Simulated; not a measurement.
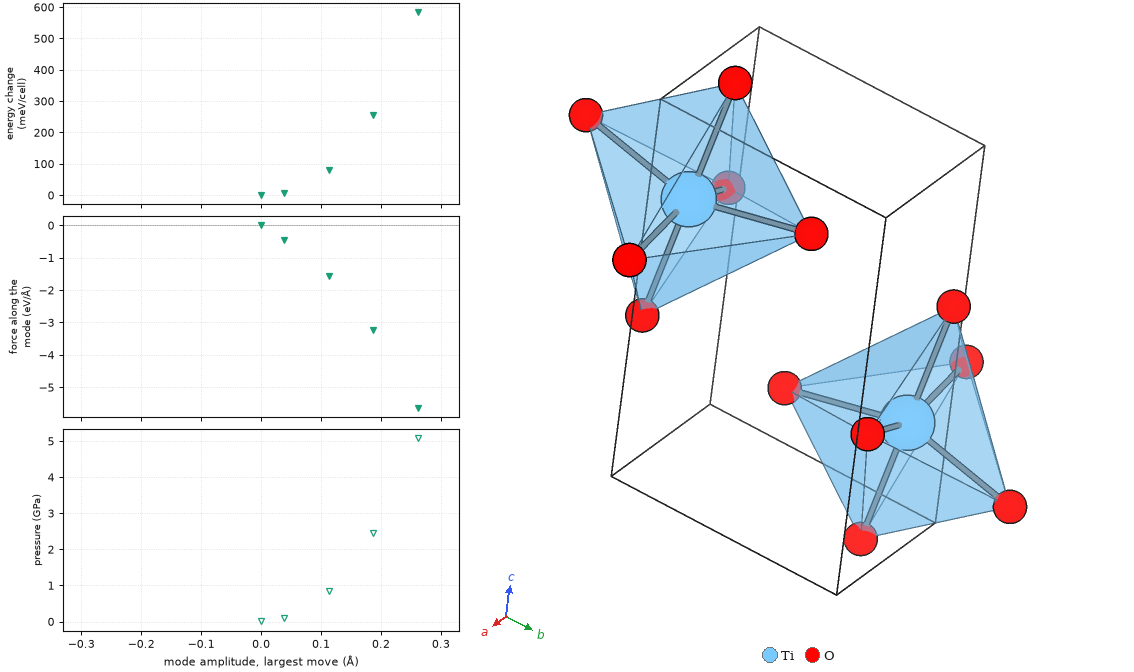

The plot gives the computed energy change, force along the mode and pressure against mode amplitude for TiO₂, space group I4_1/amd (No. 141). The cell is drawn beside the plot.

The given structure:
```
CELL_PARAMETERS angstrom
2.68476 -2.68476 -0.02016
2.68476 2.68476 -0.02016
-2.64856 0.00000 4.85010
ATOMIC_POSITIONS crystal
Ti 0.12499 0.87501 0.25000
Ti 0.87501 0.12499 0.75000
O 0.33113 0.08113 0.66227
O 0.66887 0.91887 0.33773
O 0.91887 0.66887 0.83773
O 0.08113 0.33113 0.16227
```

Displacement pattern for amplitude 1 (x, y, z for each atom, in the order of the cell):
```json
{"atom": "Ti1", "x": "-0.71", "y": "-0.71", "z": "0.01"}
{"atom": "Ti2", "x": "0.71", "y": "0.71", "z": "-0.01"}
{"atom": "O3", "x": "0.40", "y": "0.40", "z": "0.00"}
{"atom": "O4", "x": "-0.40", "y": "-0.40", "z": "0.00"}
{"atom": "O5", "x": "0.14", "y": "0.14", "z": "0.00"}
{"atom": "O6", "x": "-0.14", "y": "-0.14", "z": "0.00"}
```

Calculation: a normal mode of the cell frozen into a crystal at growing amplitude, by plane-wave density functional theory with PAW datasets, free energies less that of the undisturbed cell, pressure positive in compression; scalar-relativistic. Level: r2SCAN+U, no spin polarisation.

| setting | value |
| --- | --- |
| wave cutoff | 500 eV |
| k mesh | 6×6×6 |
| occupations | Gaussian |
| smearing width | 0.05 eV |
| k shift | (0, 0, 0) (mesh steps) |
| start | relaxed |

The points at mode amplitude −0.225, −0.075, 0.15 and 0.3 follow from computed ones by symmetry.

The points at mode amplitude −0.3000 Å, −0.2250 Å, −0.1500 Å, −0.0750 Å, 0.0750 Å, 0.1500 Å, 0.2250 Å and 0.3000 Å are left out of the plot. What values does the calculation give there?

```
mode amplitude, largest move (Å)  energy change (meV/cell)  force along the mode (eV/Å)  pressure (GPa)
                         -0.3000                     823.5                          7.2           6.823
                         -0.2250                     397.3                          4.3           3.623
                         -0.1500                     152.8                          2.3           1.538
                         -0.0750                      34.2                          0.9           0.375
                          0.0750                      34.2                         -0.9           0.375
                          0.1500                     152.8                         -2.3           1.538
                          0.2250                     397.3                         -4.3           3.623
                          0.3000                     823.5                         -7.2           6.823
```

Timing: 9 of the runs behind this (r2SCAN+U single point; inputs of 6 atoms) needed 15 to 25 s of wall time each (median 21 s), on 2 threads of Arm Neoverse V2. Launch command: `dft run input.yaml --threads 2 --pin off --max-ram 5120MiB --backend cpu --events-out ev --progress --plain --runs-dir out`. The hosts were shared, so the times are rough. The program was a development build.
